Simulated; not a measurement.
Here is a crystal structure:

```
Co O
1.0
     3.16739    0.00000    0.00000
    -1.58369    2.74304    0.00000
     0.00000    0.00000    5.28850
Co O
2 2
Direct
  0.33333 0.66667 0.00714
  0.66667 0.33333 0.50714
  0.33333 0.66667 0.36786
  0.66667 0.33333 0.86786
```

What would you see if this were drawn?

Answer. Formula: CoO. Space group P6_3mc (No. 186), lattice primitive hexagonal. Prototype: wurtzite. The cell comprises 2 formula units: 2 Co, 2 O. Co bonds to four O in a tetrahedral arrangement at 1.91 to 1.97 Å. O is linked to four Co in a tetrahedral arrangement at 1.91 to 1.97 Å. The bonds build a three-dimensional framework.

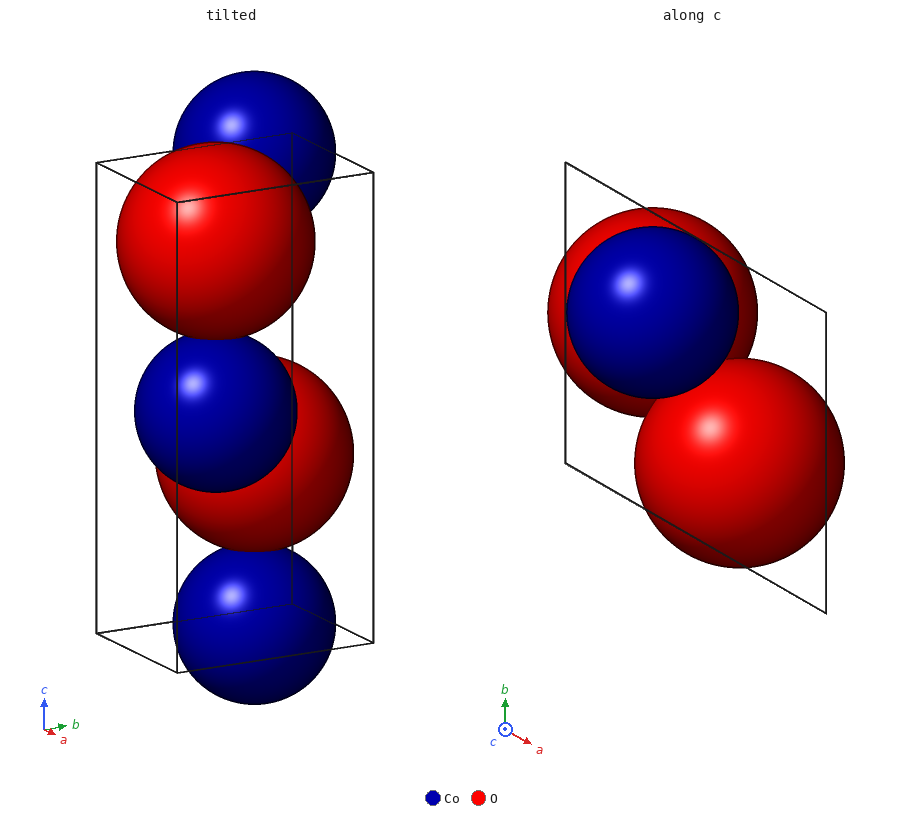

A space-filling rendering, viewed slightly off an axis and along the c axis. One conventional unit cell is framed, with atoms on its boundary repeated.

Starting structure: a structure listed in the Materials Project. Earlier steps of the study may have refined or changed the cell and positions. The program was used for an electronic-structure calculation on it.

Cost: the PBE single point behind this (4 atoms in its input) took 32 s on one thread of Intel Xeon Platinum 8488C (Sapphire Rapids), with a peak memory of 0.56 GiB. The host was shared, so the time is rough. The program was a development build.
